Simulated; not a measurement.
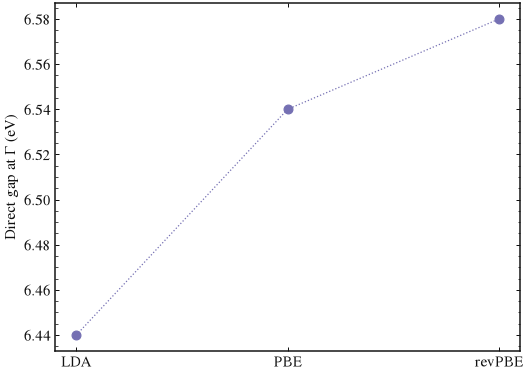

Direct gap at Γ, by several methods on one cell of ScF$_{3}$, space group Pm-3m (No. 221), 4 atoms in the cell, volume scaled by a factor 1.06; cubic a = 4.091 Å. All runs are without spin-orbit coupling and carry no moments. The smallest gap is indirect or lies off these points.

| method | program | Γ (eV) |
| --- | --- | --- |
| LDA | LAPW | 6.44 |
| PBE | LAPW | 6.54 |
| revPBE | unnamed code | 6.58 |

> One method is left out: r2SCAN+rVV10. Predict its row. It was run as: r2SCAN+rVV10, built-in PAW, 7×7×7 k mesh, 500 eV cutoff, Fermi-Dirac smearing of 0.05 eV.

A meta-GGA of this kind opens the gap over the LDA and GGA values shown, the highest of which is 6.58 eV (revPBE) at Γ. r2SCAN+rVV10 gives 7.24 eV at Γ, which is +0.70 eV from PBE at Γ.

> How do the methods rank at Γ?

From low to high: LDA 6.44, PBE 6.54, revPBE 6.58, r2SCAN+rVV10 7.24 eV. Too close to rank are PBE against revPBE (different bases, potentials and cutoffs).

Settings. LDA: all-electron LAPW, 7×7×7 k mesh, Fermi-Dirac smearing of 0.05 eV. PBE: all-electron LAPW, 7×7×7 k mesh, Fermi-Dirac smearing of 0.05 eV. revPBE: built-in PAW, 7×7×7 k mesh, 420 eV cutoff, Fermi-Dirac smearing of 0.05 eV.

These are four of the 16 methods that were run on this cell. Runs that lie over 0.07 eV from the median of the programs for their method weren't drawn. The runs come from different bases, which adds differences of its own. LDA, GGA and most meta-GGA functionals understate gaps. revPBE and r2SCAN+rVV10: the PAW data sets were made with another functional. Over all k points computed the smallest gap is 5.94 eV in LDA, 6.06 eV in PBE, 6.10 eV in revPBE and 6.75 eV in r2SCAN+rVV10, from the valence top at (0.429, 0.429, 0.429) in reduced coordinates to the conduction bottom at Γ, and a mesh with an odd division can miss a smaller one.

Cost: 4 timed runs behind this (inputs of 4 atoms) took 1 to 15 s of wall time each, on 2 threads of various Arm Neoverse and Intel Xeon processors. Among them: revPBE single point, 1 s; LDA single point, 11 s; PBE single point, 15 s. Launch command of the longest: `dft run input.yaml --threads 2 --pin off --max-ram 6144MiB --backend cpu --events-out ev --progress --plain --runs-dir out`. This isn't a like-for-like benchmark. The hosts were shared, so the times are rough. The program was a development build.
